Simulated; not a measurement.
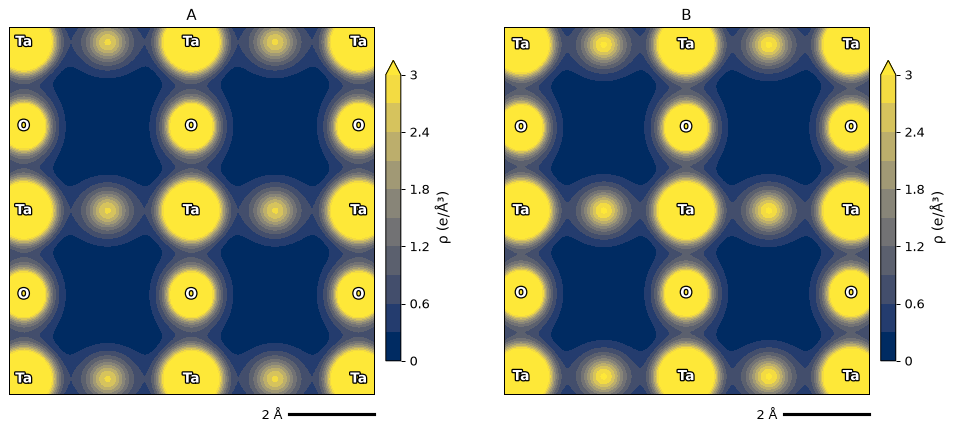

Ta2O5. The valence pseudo-density of two cells that differ in size and shape, on the (001) plane of each (indices in the axes of the calculation cell), at one length scale and on one colour scale; one has 13.8 and the other 14.8 Å³ an atom.

Space group Cmmm; a cell that goes back to a database of computed crystals (as listed there, or changed since), not necessarily the ambient phase.

Computed with an electronic-structure code, DFT r2SCAN, scalar-relativistic, plane waves, PAW.

In a PAW calculation such maps are meaningful between the atoms, not at the nuclei.

Question: Which is the denser cell? Describe the effect of the change.

Answer: Panel B is the smaller cell, by 7 % in volume. From the larger cell to the smaller, one Ta–O contact goes from 1.99 to 1.96 Å, and the density at its midpoint from 0.89 to 0.95 e/Å³; the pressure goes from −15 to 0.6 GPa; the Kohn–Sham gap goes from 2.4 eV to 2.5 eV.

Time and hardware: two timed runs behind this (r2SCAN single point; inputs of 7 atoms) needed 8.2 s of wall time each, on 2 threads of Intel Xeon 6975P-C (Granite Rapids). The hosts were shared, and the program was a development build.
